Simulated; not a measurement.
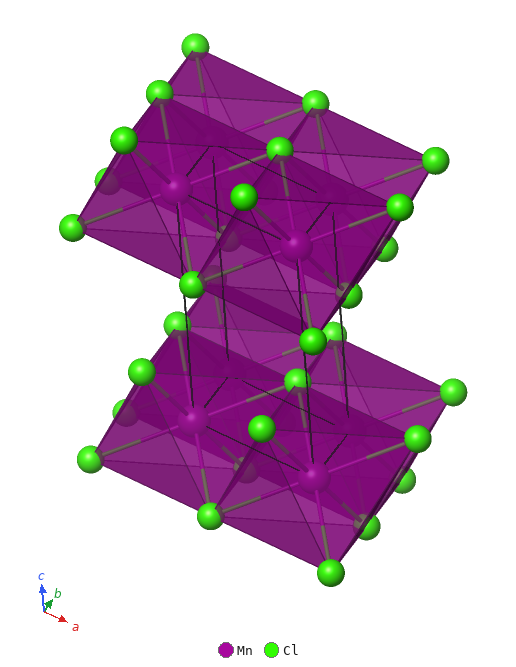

Polyhedral drawing of the structure, looking slightly off an axis. One simulation cell is framed, with atoms on its boundary repeated. Some atoms of the next cells are drawn as well.

The program read this input:
```yaml
crystal:
  lattice:
    - [3.724351, 0.0, 0.0]
    - [-1.862175, 3.225383, 0.0]
    - [0.0, -2.150252, 5.883919]
  atoms:
    - { symbol: Mn, position: [0.0, 0.0, 0.0], spin: 4.56 }
    - { symbol: Cl, position: [0.25, 0.5, 0.75] }
    - { symbol: Cl, position: [0.75, 0.5, 0.25] }
kpoints:
  mp_grid: { grid: [4, 4, 4], shift: [0, 0, 0] }
magnetization:
  spin_polarized: true
scf:
  occupations: { method: gaussian, width: 0.0325 }
hamiltonian:
  pseudopotentials: { kind: paw }
  xc: hse06
basis:
  ecutwfc: 420
  fft_grid_basis: typed
output:
  forces: true
  stress: true
  eigenvalues: true
  bader: true
  populations: true
  elf: true
  write_potential: true
  volumetric_format: npy
  dos:
    e_range: [-12, 8]
    de: 0.05
    projected: { site_lists: { Cl: [Cl], Mn: [Mn] } }
```

Electronic-structure method: DFT, PAW plane waves, HSE06. Parameters: E_cut = 420 eV, 4×4×4 k-mesh, Gaussian smearing of 0.033 eV, collinear spins.

Question: What is the electronic character?

Answer: An insulator at this level, with a gap of 4.65 eV on the k-mesh (the true edges may lie between mesh points, so the gap can be somewhat smaller).

Question: What is the pressure at this volume?

Answer: The computed pressure is -2.1 GPa (stretched: it would shrink). The stress isn't hydrostatic: its largest component is 2.9 GPa in size.

Question: Do moments form?

Answer: Yes: the net moment is 5.0 μB and the absolute magnetisation 5.0 μB for the cell drawn.

The picture shows a structure as deposited in the Crystallography Open Database, scaled to 103.2 % of the listed volume; the geometry isn't optimised. A calculation with the program used it as input.

At this level of theory the cell isn't at rest (forces up to 0.7 eV/Å), so its distances can differ from those at equilibrium, the more so the softer the solid, and its magnetic state may change on relaxation.

Run time: the run behind this (3 atoms in its input) took 28 s of wall time on 2 threads (processor not recorded). The program was a development build.
